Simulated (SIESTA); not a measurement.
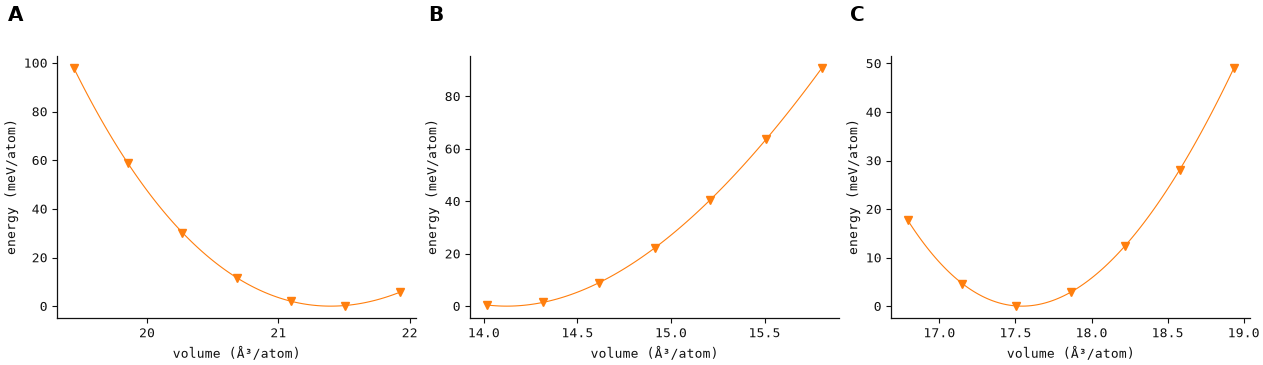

Each panel shows the energy against volume for one of these solids: MoS₂, P6_3/mmc (No. 194); ReSe₂, P-1 (No. 2); ZrPbO₃, Pm-3m (No. 221).

Method: DFT in numerical atomic orbitals with pseudopotentials, no spin polarisation; energies at scaled volumes of the given cell, shape and fractions fixed, counted from the fit's minimum, third-order Birch-Murnaghan fit (SIESTA 5.4.2). Level: LDA.

### Which panel belongs to which solid?

A is ReSe₂ (energy from 0.27 meV/atom to 97.97 meV/atom, V0 21.4 Å³/atom, B0 148 GPa); B is ZrPbO₃ (energy from 0.43 meV/atom to 90.86 meV/atom, V0 14.12 Å³/atom, B0 177 GPa); C is MoS₂ (energy from 0.03 meV/atom to 49.09 meV/atom, V0 17.54 Å³/atom, B0 163 GPa).

For MoS₂, limits of the calculation: mulliken charges of long orbitals; the atomic fractions, and in a volume scan the shape, are frozen while scaling, which makes layered, chain and framework solids too stiff.

For ReSe₂, limits of the calculation: mulliken charges of long orbitals; short basis over semicore shells; the atomic fractions, and in a volume scan the shape, are frozen while scaling, which makes layered, chain and framework solids too stiff.

For ZrPbO₃, limits of the calculation: mulliken charges of long orbitals; spin-orbit coupling left out, heavy elements.

Run times: 3 timed runs behind this (LDA equation of state; inputs of 5 to 12 atoms) took 12 to 21 min of wall time each, on one thread of AMD EPYC 7R43 (Zen 3) or Arm Neoverse V2. The hosts were shared with other jobs.
